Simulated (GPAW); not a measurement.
System: SiO₂ (space group P6_322).

Method: PAW DFT in plane waves, on a grid or in atomic orbitals, no spin polarisation; energies at scaled volumes of the given cell, shape and fractions fixed, counted from the fit's minimum, third-order Birch-Murnaghan fit (GPAW 26.7.0). All runs: no spin polarisation.

k mesh 4×4×2; occupations Fermi–Dirac; smearing width 0.05 eV; wave cutoff 800 eV.

Settings that differ: PBEsol: potentials PAW-data-sets-made-by gpaw-setup-for-the-functional; LDA: potentials GPAW-PAW-data-sets-(gpaw-data-1.2.1).

Predict the energy against volume, with one curve for each functional. The cases: PBEsol; LDA.

The fitted equilibrium volumes, smallest first, are LDA 16.046, PBEsol 16.369 Å³/atom. The fitted bulk moduli, smallest first, are PBEsol 153.3, LDA 161.5 GPa.

PBEsol:
```csv
volume (Å³/atom),energy (meV/atom)
14.92,72.11
15.24,42.46
15.55,21.23
15.87,7.64
16.19,0.98
16.51,0.54
16.82,5.74
```

LDA:
```csv
volume (Å³/atom),energy (meV/atom)
14.92,45.14
15.24,22.48
15.55,8.01
15.87,0.97
16.19,0.63
16.51,6.34
16.82,17.51
```

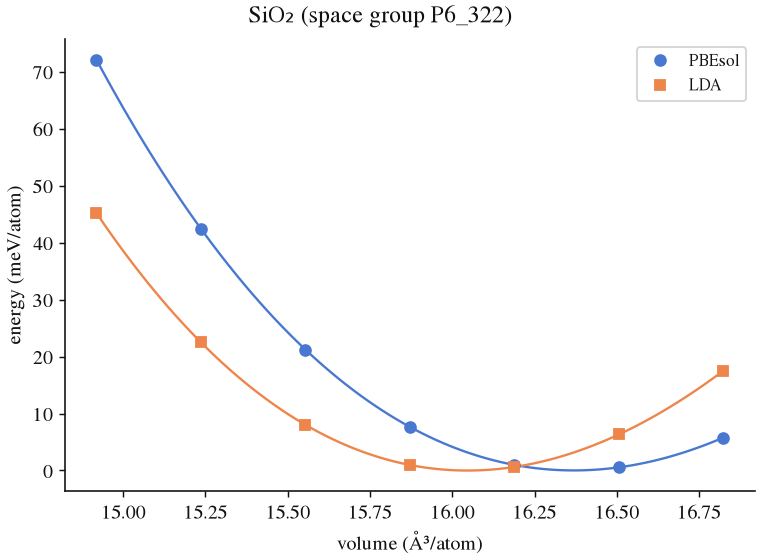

Note: the atomic fractions, and in a volume scan the shape, are frozen while scaling, which makes layered, chain and framework solids too stiff.

Wall times with 12 atoms in the input: LDA equation of state, 11 min; PBEsol equation of state, 12 min. They ran on one thread of Intel Xeon Platinum 8259CL (Skylake/Cascade Lake). This isn't a like-for-like benchmark. The hosts were shared, so the times are rough.
